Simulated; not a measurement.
Take the following structure.

```yaml
crystal:
  lattice:
    - [4.69305, 0.00000, 0.00000]
    - [0.00000, 4.69305, 0.00000]
    - [0.00000, 0.00000, 4.69305]
  atoms:
    - { symbol: Eu, position: [0.00000, 0.00000, 0.00000] }
    - { symbol: N, position: [0.50000, 0.00000, 0.00000] }
    - { symbol: Eu, position: [0.00000, 0.50000, 0.50000] }
    - { symbol: N, position: [0.50000, 0.50000, 0.50000] }
    - { symbol: Eu, position: [0.50000, 0.00000, 0.50000] }
    - { symbol: N, position: [0.00000, 0.00000, 0.50000] }
    - { symbol: Eu, position: [0.50000, 0.50000, 0.00000] }
    - { symbol: N, position: [0.00000, 0.50000, 0.00000] }
```

**What crystal do these data define?**

The material is EuN. The atoms follow space group Fm-3m (No. 225); the Bravais lattice is face-centred cubic. Type of structure: rock salt (NaCl type). The cell has 8 atoms, namely 4 Eu, 4 N. The Eu atoms are each bonded to six N in an octahedral arrangement at 2.35 Å. About every N there are six Eu in an octahedral arrangement at 2.35 Å. The bonds build a three-dimensional framework.

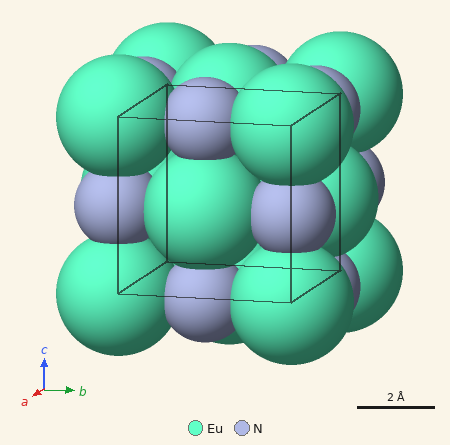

We look at a space-filling model of the crystal slightly off an axis. The outline marks the conventional unit cell.

It derives from a structure as deposited in the Crystallography Open Database. The cell was then strained or its atoms displaced on purpose. An electronic-structure calculation with the program was run on it.

At this level of theory the cell isn't at rest (compressed, at 41 GPa), so its distances can differ from those at equilibrium, the more so the softer the solid.

Time and hardware: the run behind this (2 atoms in its input) took 2.8 s of wall time on one thread of AMD EPYC 9B45 (Zen 5), with a peak memory of 0.42 GiB. Launch command: `dft run input.yaml --threads 1 --pin off --max-ram 3072MiB --backend cpu --events-out ev --progress --plain --runs-dir out`. The host was shared, so the time is rough. The program was a development build.
